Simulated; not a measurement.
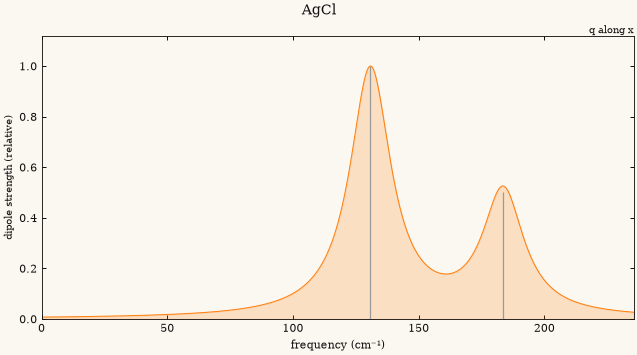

Calculation: optical phonons of an insulator on the approach to the zone centre along x, y and z with the field of polar modes, imaginary frequencies are negative; plane waves with PAW datasets. Level: PBEsol, no spin polarisation.

wave cutoff 420 eV; k mesh 10×10×10; occupations fixed; pressure 2 GPa.

The given structure:
```yaml
crystal:
  lattice:
    - [0.00000, 2.69442, 2.69442]
    - [2.69442, 0.00000, 2.69442]
    - [2.69442, 2.69442, 0.00000]
  atoms:
    - { symbol: Ag, position: [0.50000, 0.50000, 0.50000] }
    - { symbol: Cl, position: [0.00000, 0.00000, 0.00000] }
```

Polar optical modes, transverse and longitudinal, approaching the zone centre along x for AgCl, space group Fm-3m (No. 225). Lines are broadened by Lorentzians of 20 cm⁻¹ full width; the spectrum is scaled to its strongest line.

The transverse (TO, twofold) lines lie at 130.8 and the longitudinal (LO) ones at 183.6 cm⁻¹, the same along x, y and z by the cubic symmetry.

Input of the run:
```
crystal:
  lattice:
    - [0.0, 2.6944177027, 2.6944177027]
    - [2.6944177027, 0.0, 2.6944177027]
    - [2.6944177027, 2.6944177027, 0.0]
  atoms:
    - { symbol: Ag, position: [0.5, 0.5, 0.5] }
    - { symbol: Cl, position: [0.0, 0.0, 0.0] }
basis:
  ecutwfc: 420
kpoints:
  mp_grid: { grid: [10, 10, 10] }
hamiltonian:
  xc: pbesol
scf:
  occupations: { method: fixed }
output:
  eigenvalues: true
phonons:
  method: dfpt
  dielectric: true
  rigid_motions: translations
  eigenvectors: true
```

Run as:
```bash
dft run input.yaml --threads 1 --pin off --max-ram 1228MiB --backend cpu --events-out ev --progress --plain --runs-dir out
```

Cost: the PBEsol phonon run behind this needed 59 s of wall time on one thread (processor not recorded). The program was a development build.
